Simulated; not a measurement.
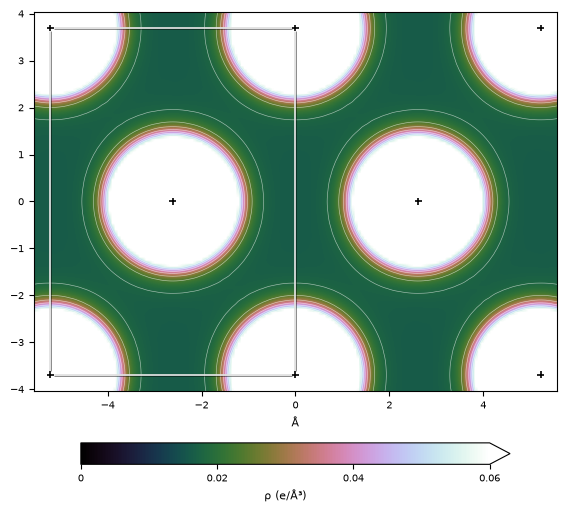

The valence pseudo-density on a plane through atoms (crosses mark nuclei in the plane).

The calculation used DFT, PBEsol, PAW with the program's default frozen-core files, scalar-relativistic; relaxation of cell and atoms.

Candidates:
A. K, a = 5.22 Å, b = 5.22 Å, c = 5.22 Å, α = 90.00°, β = 90.00°, γ = 90.00°. Space group Im-3m; computed without spin polarisation.
B. GaN, a = 4.50 Å, b = 4.50 Å, c = 4.50 Å, α = 90.00°, β = 90.00°, γ = 90.00°. Space group F-43m; a cell that goes back to a database of computed crystals (as listed there, or changed since), not necessarily the ambient phase.
C. InSb, a = 6.52 Å, b = 6.52 Å, c = 6.52 Å, α = 90.00°, β = 90.00°, γ = 90.00°. Space group F-43m.

Which candidate gave the map?

Answer. Candidate A: K on the (11̄0) plane of the conventional cell, which holds K. K–K (4.52 Å): the density is about 0.02 e/Å³ at the midpoint.

Cost: 3 timed runs behind this (PBEsol relaxation) needed 8.2 to 62 s of wall time each, on 1 to 2 threads of various Arm Neoverse and Intel Xeon processors. The hosts were shared, so the times are rough. The program was a development build.
